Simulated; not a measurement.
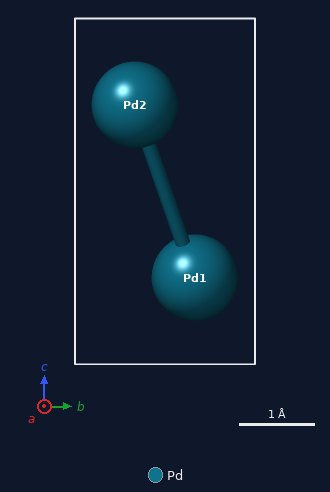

**Figure 1.** The structure as given in the input (ball-and-stick view of the cell of the calculation, along the a axis; atoms are numbered from 1 in the order of the input). An atom can appear more than once, as a periodic image.

**Two runs on Pd**

System: Pd (P6₃/mmc, 2 atoms in the cell).
Method of run 1: Kohn-Sham DFT of a periodic cell, revPBE with D3(BJ), built-in PAW, no spin polarisation.

The structure derives from a Materials Project entry. Text and figures count atoms from 1; the logs count them from 0 in places.

**Input, run 1**
```yaml
crystal:
  lattice:
    - [2.7836650458, 0.0, 0.0]
    - [-1.3918325229, 2.4107246453, 0.0]
    - [0.0, 0.0, 4.628893]
  atoms:
    - { symbol: Pd, position: [0.3333333333, 0.6666666667, 0.25] }
    - { symbol: Pd, position: [0.6666666667, 0.3333333333, 0.75] }
hamiltonian:
  xc: revpbe
  pseudopotentials: { kind: paw }
  dispersion: d3bj
kpoints:
  mp_grid: { grid: [11, 11, 6] }
scf:
  occupations: { method: fermi_dirac, width: 0.05 }
output:
  forces: true
  stress: true
  eigenvalues: true
relax:
  f_tol: 0.01
  max_steps: 40
  cell: { stress_tol: 0.05 }
```

Launched with:
```bash
dft run input.yaml --threads 2 --pin off --max-ram 5632MiB --backend cpu --events-out ev --progress --plain --runs-dir out
```

Hardware: 2 threads of Arm Neoverse V1, 24 GiB of memory available, shared host.

**Output, shortened to warnings, some set-up lines, iterations and results (run 1)**
```
Basis set: ecut = 420 eV, 591 PW (Γ), exchange–correlation on 40×40×64 points (8 copies of the dense FFT grid, shifted against one another)
Symmetry: 24 space group operations
k-points: 64 of 726
Initial density: superposition of atomic densities (neutral atoms: chi_scale 0, normalization atom), corrected by the library's trained network
[...]
SCF iter   1: F=—  HF=-13959.051487 eV  |F-HF|=—  |Δ(HF+E_count)|=         —  Δρ=7.87e-3  dr2=1.23e-2  ethr=1.77e-3  ⟨swp⟩=5.5  Hψ=6369  notcnv=0
SCF iter   2: F=—  HF=-13959.049912 eV  |F-HF|=—  |Δ(HF+E_count)|=   1.58e-3  Δρ=3.27e-3  dr2=2.06e-3  ethr=3.42e-5  ⟨swp⟩=1.2  Hψ=2015  notcnv=0
SCF iter   3: F=—  HF=-13959.049945 eV  |F-HF|=—  |Δ(HF+E_count)|=   3.37e-5  Δρ=6.76e-4  dr2=7.70e-5  ethr=5.72e-6  ⟨swp⟩=2.4  Hψ=1952  notcnv=0
SCF iter   4: F=—  HF=-13959.049996 eV  |F-HF|=—  |Δ(HF+E_count)|=   5.06e-5  Δρ=1.08e-4  dr2=1.15e-6  ethr=2.14e-7  ⟨swp⟩=2.0  Hψ=1918  notcnv=0
SCF iter   5: F=—  HF=-13959.049996 eV  |F-HF|=—  |Δ(HF+E_count)|=   5.80e-7  Δρ=2.57e-5  dr2=1.10e-7  ethr=3.21e-9  ⟨swp⟩=2.2  Hψ=2193  notcnv=0
[... 56 lines ...]
SCF iter   4: F=-13959.126986 eV  HF=-13959.126986 eV  |F-HF|=0.00e0  |Δ(HF+E_count)|=    0.00e0  Δρ=2.46e-8  dr2=9.64e-14  ethr=1.00e-12  ⟨swp⟩=1.0  Hψ=1408  notcnv=0
SCF iter   5: F=-13959.126986 eV  HF=-13959.126986 eV  |F-HF|=5.46e-12  |Δ(HF+E_count)|=  7.28e-12  Δρ=1.09e-8  dr2=1.19e-14  ethr=1.00e-12  ⟨swp⟩=1.0  Hψ=1408  notcnv=0
SCF iter   6: F=-13959.126986 eV  HF=-13959.126986 eV  |F-HF|=0.00e0  |Δ(HF+E_count)|=  3.64e-12  Δρ=2.62e-9  dr2=8.60e-16  ethr=1.00e-12  ⟨swp⟩=2.0  Hψ=3714  notcnv=0
SCF 8 converged in 6 iterations: F = -13959.126986 eV  dr2 = 8.60e-16
relax step   8: F+E_penalty+E_count = -13959.12698589 eV  Δ(F+E_penalty+E_count) = -2.169e-6 eV  max|allowed force component| = 3.701e-17 eV/Å  Δτ_max = 0.0000 Å  P = +0.000 …
basis re-selected at this cell: Δ(F+E_penalty+E_count) = -2.169e-6 eV, ΔP = +0.000 GPa vs the last step (what re-selecting the basis moved, of the pressure what is left beyond the Pulay correction that the steps carried, after the strain that the cell walked since its last selection, with what the …
SCF converged after 6 iterations
Free energy (F): -13959.126986 eV
Harris-Foulkes:  -13959.126986 eV  (|F-HF|=0.00e0)
Internal energy: -13959.083239 eV  (E = F + TS)
E sigma→0 (E₀):  -13959.105112 eV
Entropy (-TS):   -0.043747 eV (-21.874 meV/atom)
Fermi energy:    20.341656 eV
--- Per-component energies (eV) ---
  E_band       = -255.953012
  E_kinetic    = 1029.412639
  E_local      = -3453.659690  (includes V_loc(G=0)·N_el)
  E_nonlocal   = 433.115696
  E_hartree    = 1408.878608
  E_xc         = -338.485005
  E_vxc        = -424.362825  (∫ρ·V_xc dr)
  E_paw        = -7511.435575  (= ΣΔE_a)
  E_vpaw       = -658.216500  (= ΣTr[D̂ρ^β])
  E_aug_tail   = 0.000453  (compensation charges beyond the density's cutoff)
  E_ewald      = -5524.159409
  E_disp       = -2.594631  (pairwise vdW)
  E_core_change = -0.156323  (= ΣΔE_core)
  E_smearing   = -0.043747  (= −TS)
  E_closure    = 0.000000  (closes the sum)
  Σ components = -13959.126986   (vs F -13959.126986, Δ=0.00e0)
--- Forces (eV/Å), atoms counted from 1 ---
  atom   1  Pd     0.00000000     0.00000000     0.00000000
  atom   2  Pd     0.00000000    -0.00000000     0.00000000
  max |Σ_I F_I| component: 1.85e-17 eV/Å
--- Stress (GPa, compression-positive) ---
        0.000310      -0.000000       0.000000
       -0.000000       0.000310       0.000000
        0.000000       0.000000       0.000441
  P = ⅓ Tr σ = 0.0004 GPa (0.004 kbar)
--- Relaxed structure (6 steps of the walk, 5 accepted, 2 SCFs on fresh bases) ---
  F+E_penalty+E_count = -13959.12698589 eV   max|allowed force component| = 3.701e-17 eV/Å   (the final SCF, on the basis selected at the relaxed cell)
  cell:  # Å, volume = 29.0219 Å³
    - [2.7196655039692135, 0.0, 0.0]
    - [-1.3598327519846067, 2.355299416233547, 0.0]
    - [0.0, 0.0, 4.530694328823181]
  atoms:
    - { symbol: Pd, position: [0.3333333333333333, 0.6666666666666666, 0.25] }
    - { symbol: Pd, position: [0.6666666666666666, 0.3333333333333333, 0.75] }
```

For run 2 the input was changed thus:
```diff
-  dispersion: d3bj
+  dispersion: d4
```

How does run 2 compare with run 1?

The total energies belong to different models, so their difference says nothing on which is more stable or more accurate. The volume per atom goes from 14.51 to 14.96 Å³. The SCF takes 42 iterations over all geometry steps against 50.

**Output, shortened to warnings, some set-up lines, iterations and results (run 2)**
```
Basis set: ecut = 420 eV, 591 PW (Γ), exchange–correlation on 40×40×64 points (8 copies of the dense FFT grid, shifted against one another)
Symmetry: 24 space group operations
k-points: 64 of 726
Initial density: superposition of atomic densities (neutral atoms: chi_scale 0, normalization atom), corrected by the library's trained network
[...]
SCF iter   1: F=—  HF=-13958.206616 eV  |F-HF|=—  |Δ(HF+E_count)|=         —  Δρ=7.87e-3  dr2=1.23e-2  ethr=1.77e-3  ⟨swp⟩=5.5  Hψ=6369  notcnv=0
SCF iter   2: F=—  HF=-13958.205041 eV  |F-HF|=—  |Δ(HF+E_count)|=   1.58e-3  Δρ=3.27e-3  dr2=2.06e-3  ethr=3.42e-5  ⟨swp⟩=1.2  Hψ=2015  notcnv=0
SCF iter   3: F=—  HF=-13958.205074 eV  |F-HF|=—  |Δ(HF+E_count)|=   3.37e-5  Δρ=6.76e-4  dr2=7.70e-5  ethr=5.72e-6  ⟨swp⟩=2.4  Hψ=1952  notcnv=0
SCF iter   4: F=—  HF=-13958.205125 eV  |F-HF|=—  |Δ(HF+E_count)|=   5.06e-5  Δρ=1.08e-4  dr2=1.15e-6  ethr=2.14e-7  ⟨swp⟩=2.0  Hψ=1918  notcnv=0
SCF iter   5: F=—  HF=-13958.205126 eV  |F-HF|=—  |Δ(HF+E_count)|=   5.80e-7  Δρ=2.57e-5  dr2=1.10e-7  ethr=3.21e-9  ⟨swp⟩=2.2  Hψ=2193  notcnv=0
[... 46 lines ...]
SCF iter   4: F=—  HF=-13958.227461 eV  |F-HF|=—  |Δ(HF+E_count)|=   5.09e-9  Δρ=7.55e-7  dr2=7.77e-11  ethr=1.77e-11  ⟨swp⟩=2.0  Hψ=1940  notcnv=0
SCF iter   5: F=-13958.227461 eV  HF=-13958.227461 eV  |F-HF|=3.64e-12  |Δ(HF+E_count)|=  7.46e-11  Δρ=1.90e-7  dr2=3.90e-12  ethr=1.00e-12  ⟨swp⟩=1.0  Hψ=1408  notcnv=0
SCF iter   6: F=-13958.227461 eV  HF=-13958.227461 eV  |F-HF|=1.82e-12  |Δ(HF+E_count)|=    0.00e0  Δρ=4.31e-8  dr2=2.47e-13  ethr=1.00e-12  ⟨swp⟩=3.0  Hψ=5268  notcnv=0
SCF 7 converged in 6 iterations: F = -13958.227461 eV  dr2 = 2.47e-13
relax step   7: F+E_penalty+E_count = -13958.22746123 eV  Δ(F+E_penalty+E_count) = +6.285e-4 eV  max|allowed force component| = 1.850e-17 eV/Å  Δτ_max = 0.0000 Å  P = +0.032 …
basis re-selected at this cell: Δ(F+E_penalty+E_count) = +6.285e-4 eV, ΔP = +0.032 GPa vs the last step (what re-selecting the basis moved, of the pressure what is left beyond the Pulay correction that the steps carried, after the strain that the cell walked since its last selection, with what the …
SCF converged after 6 iterations
Free energy (F): -13958.227461 eV
Harris-Foulkes:  -13958.227461 eV  (|F-HF|=1.82e-12)
Internal energy: -13958.182024 eV  (E = F + TS)
E sigma→0 (E₀):  -13958.204743 eV
Entropy (-TS):   -0.045437 eV (-22.718 meV/atom)
Fermi energy:    19.526720 eV
--- Per-component energies (eV) ---
  E_band       = -281.266994
  E_kinetic    = 1027.897144
  E_local      = -3539.358014  (includes V_loc(G=0)·N_el)
  E_nonlocal   = 433.242632
  E_hartree    = 1439.255771
  E_xc         = -337.811550
  E_vxc        = -423.415642  (∫ρ·V_xc dr)
  E_paw        = -7511.399790  (= ΣΔE_a)
  E_vpaw       = -658.145108  (= ΣTr[D̂ρ^β])
  E_aug_tail   = 0.000462  (compensation charges beyond the density's cutoff)
  E_ewald      = -5468.222866
  E_disp       = -1.629491  (pairwise vdW)
  E_core_change = -0.156323  (= ΣΔE_core)
  E_smearing   = -0.045437  (= −TS)
  E_closure    = -0.000000  (closes the sum)
  Σ components = -13958.227461   (vs F -13958.227461, Δ=0.00e0)
--- Forces (eV/Å), atoms counted from 1 ---
  atom   1  Pd     0.00000000    -0.00000000     0.00000000
  atom   2  Pd     0.00000000     0.00000000     0.00000000
  max |Σ_I F_I| component: 1.85e-17 eV/Å
--- Stress (GPa, compression-positive) ---
        0.031794       0.000000      -0.000000
        0.000000       0.031794      -0.000000
       -0.000000      -0.000000       0.033151
  P = ⅓ Tr σ = 0.0322 GPa (0.322 kbar)
--- Relaxed structure (6 steps of the walk, 6 accepted, 1 SCFs on fresh bases) ---
  F+E_penalty+E_count = -13958.22746123 eV   max|allowed force component| = 1.850e-17 eV/Å   (the final SCF, on the basis selected at the relaxed cell)
  cell:  # Å, volume = 29.9213 Å³
    - [2.7467681091602136, 0.0, 0.0]
    - [-1.3733840545801068, 2.3787709608376932, 0.0]
    - [0.0, 0.0, 4.579375497043532]
  atoms:
    - { symbol: Pd, position: [0.3333333333333334, 0.6666666666666669, 0.25] }
    - { symbol: Pd, position: [0.6666666666666667, 0.3333333333333334, 0.7500000000000001] }
```

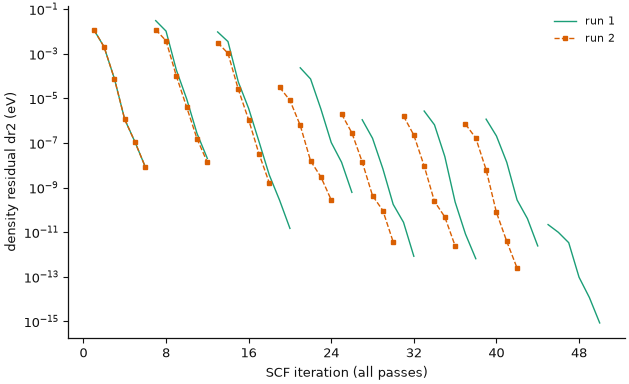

**Figure 2.** Convergence of the two runs: density residual dr2 against the SCF iteration. A break in a curve parts two SCF passes. Run 1 takes 50 iterations in all, and run 2 takes 42.

**The two runs side by side**

| quantity | run 1 | run 2 |
| --- | --- | --- |
| outcome | converged | converged |
| free energy per atom (eV) | −6979.5635 | −6979.1137 |
| energy per atom, smearing taken to zero (eV) | −6979.5526 | −6979.1024 |
| gap on the mesh (eV) | 0.00 | 0.00 |
| pressure (GPa) | 0.00 | 0.03 |
| volume per atom (Å³) | 14.51 | 14.96 |
| largest force (eV/Å) | 0.000 | 0.000 |
| SCF iterations | 50 | 42 |
| irreducible k-points | 64 | 64 |
| wall time (shared host) | 9.3 s | 9 s |

For both runs: Points of doubt noted for this run: forces on files of another functional.
